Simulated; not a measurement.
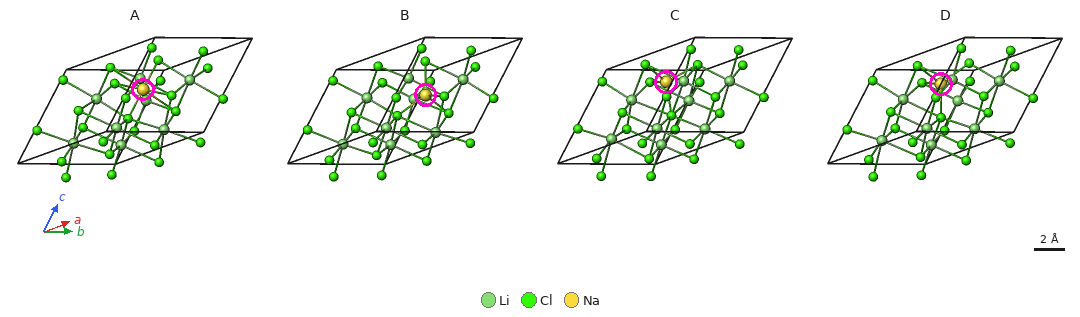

4 geometries from a converged minimum-energy path of a defect cell of composition NaLi$_{8}$Cl$_{8}$ (cell charge +1) (17 atoms in the cell), shuffled. The picture is a ball-and-stick view of the reduced simulation cell (origin moved), seen from a free direction. The moving atom is ringed, with any periodic copies. Lengths and directions refer to the drawn axes. Bonds to atoms that aren't drawn are left out.

The calculation used an electronic-structure code, DFT PBE, scalar-relativistic, plane waves, PAW. Settings: plane-wave cutoff 420 eV; k-point mesh 2 × 2 × 2; Gaussian smearing 0.02 eV; 5 movable images; climbing image.

Q: Which frame is the top of the path?

A: A. In order along the path, whose images run from 0 to 6: B (image 1, +0.05 eV), A (image 3, +0.36 eV), D (image 5, +0.05 eV), C (image 6, 0.00 eV). The Na atom travels furthest, 2.53 Å from end to end, along [−1 −1 1], on a straight line. At the highest image its nearest neighbour (Cl) is 2.26 Å away, against 2.40 Å at the start, and the surrounding atoms stand up to 0.35 Å off the mean of their end positions.

Limits of the set-up: the periodic images lie only 7.3 Å apart, so the values are limited by the cell's size; the cell is charged, on a uniform background, and energies carry no finite-size correction.

The run took 56 s on 4 threads of Arm Neoverse V2, with other jobs on the host, peak memory 1.3 GiB.
